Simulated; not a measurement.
InP$_{3}$

Space group R-3m.

The calculation's input:

```
crystal:
  lattice:
    - [3.7245, 2.1503410776, 3.295]
    - [-3.7245, 2.1503410776, 3.295]
    - [0.0, -4.3006821552, 3.295]
  atoms:
    - { symbol: In, position: [0.2755, 0.2755, 0.2755] }
    - { symbol: In, position: [0.7245, 0.7245, 0.7245] }
    - { symbol: P, position: [0.7963, 0.2414, 0.7963] }
    - { symbol: P, position: [0.7963, 0.7963, 0.2414] }
    - { symbol: P, position: [0.2414, 0.7963, 0.7963] }
    - { symbol: P, position: [0.2037, 0.7586, 0.2037] }
    - { symbol: P, position: [0.7586, 0.2037, 0.2037] }
    - { symbol: P, position: [0.2037, 0.2037, 0.7586] }
basis:
  ecutwfc: 500
  fft_grid_basis: typed
kpoints:
  mp_grid: { grid: [6, 6, 6] }
hamiltonian:
  xc: pbesol
scf:
  occupations: { method: gaussian, width: 0.05 }
output:
  forces: true
  stress: true
  eigenvalues: true
  bader: true
  write_density: true
  volumetric_format: npy
  elf: true
```

Run with:

```sh
dft run input.yaml --threads 2 --pin off --max-ram 5120MiB --backend cpu --events-out ev --progress --plain --runs-dir out
```

The picture shows the conventional cell (a = 7.45 Å, b = 7.45 Å, c = 9.88 Å, α = 90.00°, β = 90.00°, γ = 120.00°).

Computed with DFT PBEsol, scalar-relativistic, plane waves, PAW.

What will a map of ρ − Σ ρ(atoms) show?

P–P (2.20 Å): Δρ is +0.19 e/Å³ at the midpoint, where it peaks: a build-up of bond charge.
- In–P (2.64 Å): Δρ is +0.09 e/Å³ at the midpoint.
- Over the whole cell, outside the masked cores, the largest gain, 0.19 e/Å³, lies 1.1 Å from a phosphorus nucleus, and the largest loss lies at the edge of the masked core of P.
- The rearranged charge, half the integral of |Δρ|, is about 0.21 e an atom.
- Bader charges: In +0.84 and P −0.28 e.

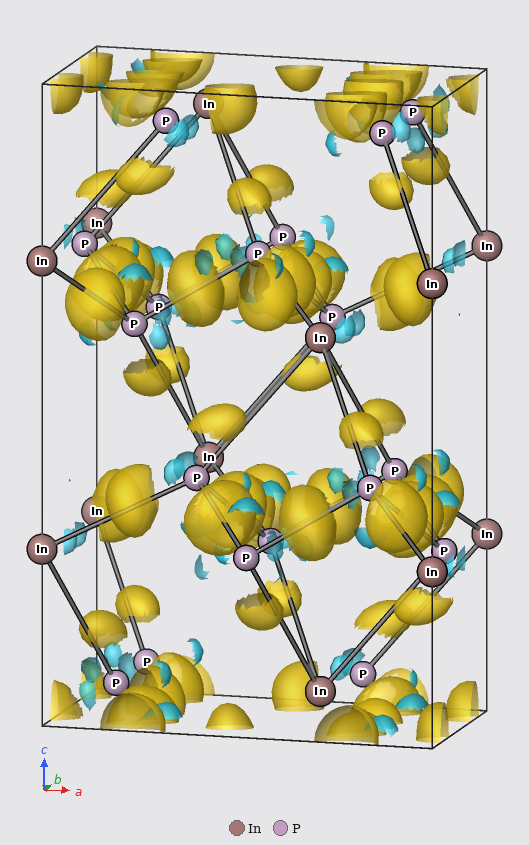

Computed deformation density: yellow surfaces at +0.06 and cyan ones at −0.06 e/Å³, in the conventional cell seen at an oblique angle (the regions close to the nuclei are left out).

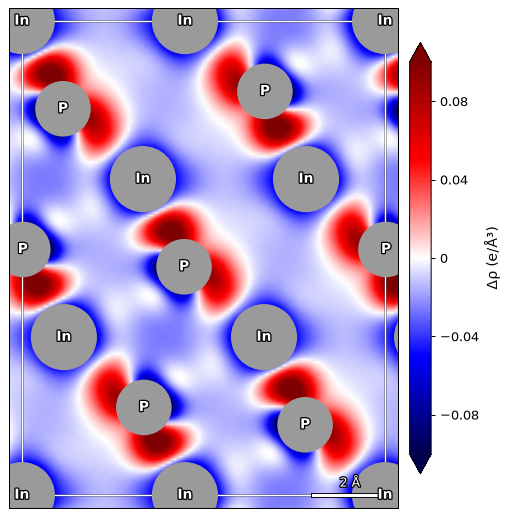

Computed deformation density: a map on the (110) plane of the conventional cell, with grey discs over the atomic cores.

Cores are masked to 0.9 Å (In) and 0.8 Å (P).

In a PAW calculation such maps are meaningful between the atoms, not at the nuclei.

Cost of the run: 44 s on 2 threads of Arm Neoverse V2 (shared host), peak memory 0.6 GiB.
